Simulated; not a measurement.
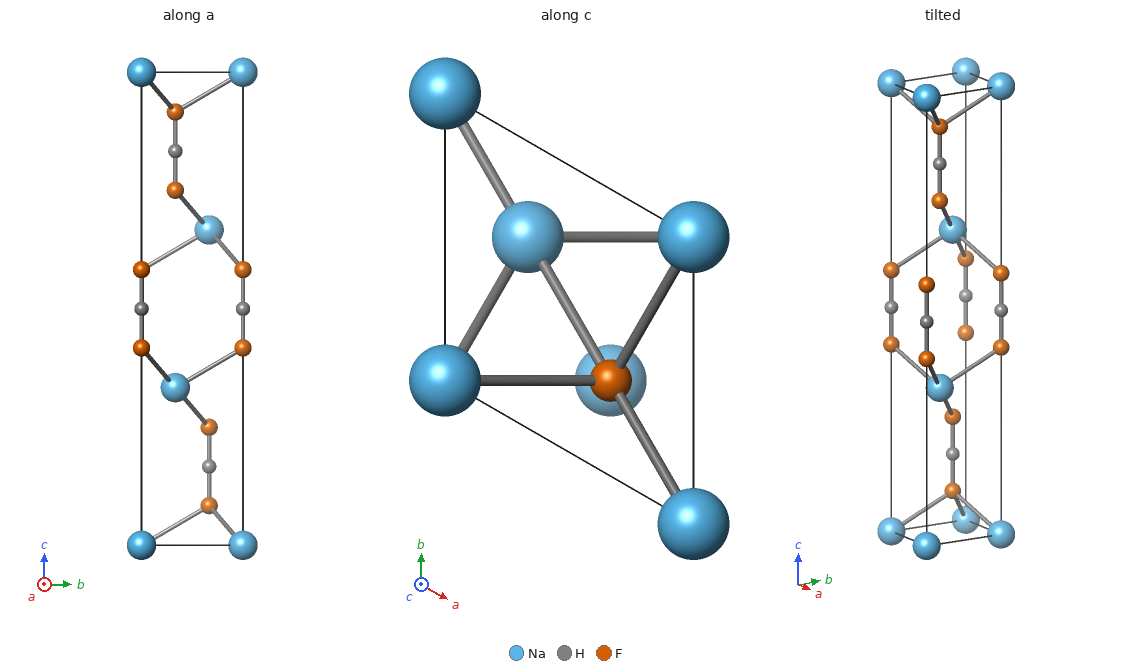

Ball-and-stick drawing of the structure, looking along the a axis, along the c axis and slightly off an axis. The frame is the conventional unit cell; atoms at its boundary are shown with their periodic copies.

Sticks mark F–H up to 1.18 Å, F–Na up to 2.86 Å (cut-off distances).

What is the chemical formula?

Answer. NaHF2. The cell holds 3 Na, 3 H, 6 F, counting shared atoms by their share.

Which Bravais lattice does it have?

Answer. Rhombohedral (trigonal R) lattice; the crystal system is trigonal.

Which of the 230 space groups is it?

Answer. R-3m (No. 166), with Na on 3a, H on 3b and F on 6c.

Structure type?

Answer. Delafossite (3R) type.

It goes back to a structure as deposited in the Crystallography Open Database. Earlier steps of the study may have refined or changed the cell and positions. A calculation with the program used it as input.

The PBEsol single point behind this (4 atoms in its input) took 0.95 s of wall time on 4 threads of Arm Neoverse N1, with a peak memory of 0.29 GiB. The host was shared with other jobs. The program was a development build.
